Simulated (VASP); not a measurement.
System: rocksalt MgO, space group Fm-3m (No. 225), 2 atoms in the primitive cell. The cell is scaled uniformly. Level of theory: PBEsol, VASP PAW PBE potentials, release 64 (Mg, O), no spin polarisation, no spin-orbit coupling, 11×11×11 k mesh, 520 eV cutoff; code VASP 6.6.1.

At 9.22 Å³/atom the lowest conduction level lies 4.76 eV (Γ) above the valence top at Γ.

### How does this level move from 8.67 Å³/atom to 9.77 Å³/atom?

Γ falls by 1.18 eV. A straight line against ln V has a slope of −9.8 eV at Γ.

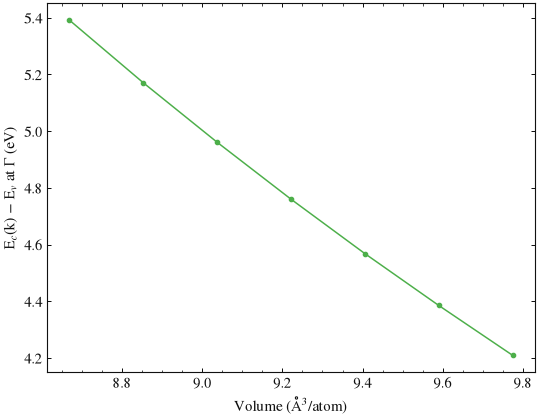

Lowest conduction level at Γ, counted from the valence-band top at Γ.

| volume | Γ (eV) |
| --- | --- |
| 8.67 Å³/atom | 5.39 |
| 8.85 Å³/atom | 5.17 |
| 9.04 Å³/atom | 4.96 |
| 9.22 Å³/atom | 4.76 |
| 9.41 Å³/atom | 4.57 |
| 9.59 Å³/atom | 4.38 |
| 9.77 Å³/atom | 4.21 |

The PAW data sets were made with another functional. LDA, GGA and most meta-GGA functionals understate gaps. The cell is a database's computed one.

Wall times with 2 atoms in the input: PBEsol equation of state (4 runs), 6.9 to 7 s each; PBEsol single point, 8.1 s. They ran on one MPI rank of Intel Xeon Platinum 8488C (Sapphire Rapids). Launch command: `mpirun -np 1 vasp_std > vasp.out`. This isn't a like-for-like benchmark. The hosts were shared, so the times are rough.
